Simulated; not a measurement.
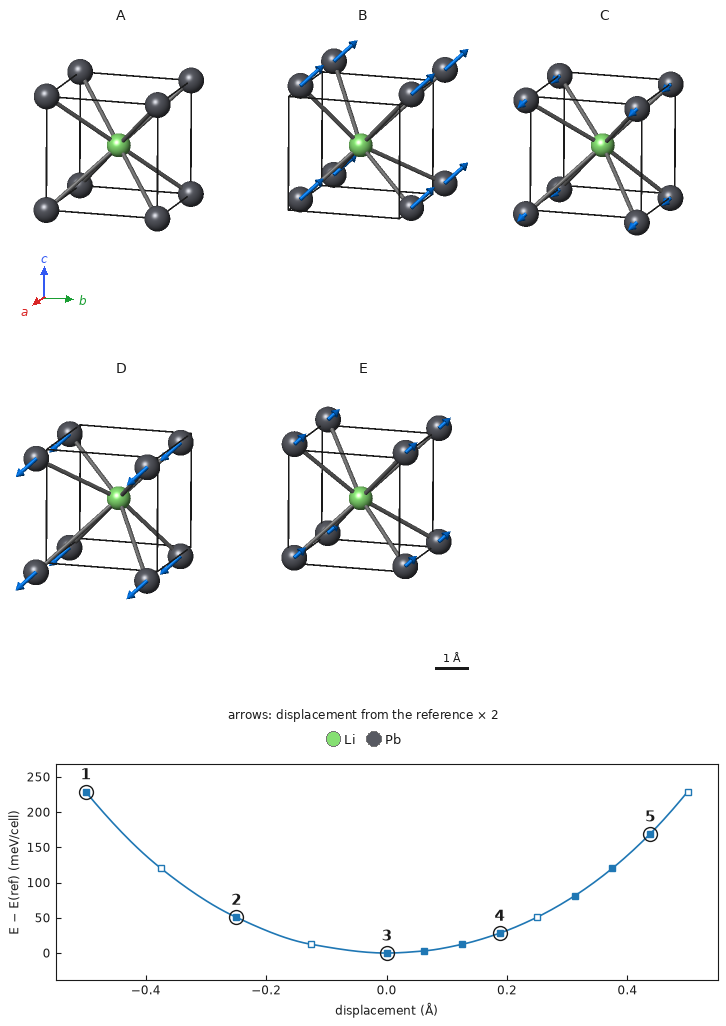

Crystalline LiPb (R-3m): the whole Pb sublattice is shifted rigidly, towards the nearest copy of atom 1 (Li) at 3.058 Å, all else fixed. The frames are shuffled; the numbered points of the plot belong to them. Hollow markers are points alike by symmetry, not computed again. Style: ball-and-stick. Shown: the cell of the calculation, reduced to other axes, slightly off an axis. Blue arrows: displacements from the reference. Lengths and directions refer to the drawn axes.

Level of theory: DFT PBEsol, scalar-relativistic, plane waves, PAW. (plane-wave cutoff 420 eV; k-point mesh 12 × 12 × 12; occupations gaussian; smearing width 0.15 eV; no spin polarisation). Energies (free energies at the smearing named) are counted from the cell as listed in its source, which wasn't relaxed.

> Which frame belongs to which numbered point?

Point 1 is frame B (the displacement −0.50 Å, 229.0 meV/cell); 2 is frame E (the displacement −0.25 Å, 50.9 meV/cell); 3 is frame A (the displacement 0.00 Å, 0.0 meV/cell); 4 is frame C (the displacement 0.1875 Å, 28.1 meV/cell); 5 is frame D (the displacement 0.4375 Å, 169.1 meV/cell). Of the computed points the lowest is at the displacement 0.00 Å, 0.0 meV/cell. The end points stand at 229.0 meV/cell (−0.50 Å) and 229.0 meV/cell (0.50 Å). A fit over the points gives a curvature at zero of about 1.6 eV/Å² per cell. The well is symmetric. At the highest point the shortest interatomic distance is 2.56 Å, against 3.06 Å in the reference. The distortion takes the space group from R-3m to Cm.

Cost: 9 of the runs behind this (PBEsol single point; inputs of 2 atoms) took 6.1 to 40 s of wall time each (median 28 s), on one thread of Arm Neoverse V1. Launch command: `dft run input.yaml --threads 1 --pin off --max-ram 2560MiB --backend cpu --events-out ev --progress --plain --runs-dir out`. The hosts were shared with other jobs. The program was a development build.
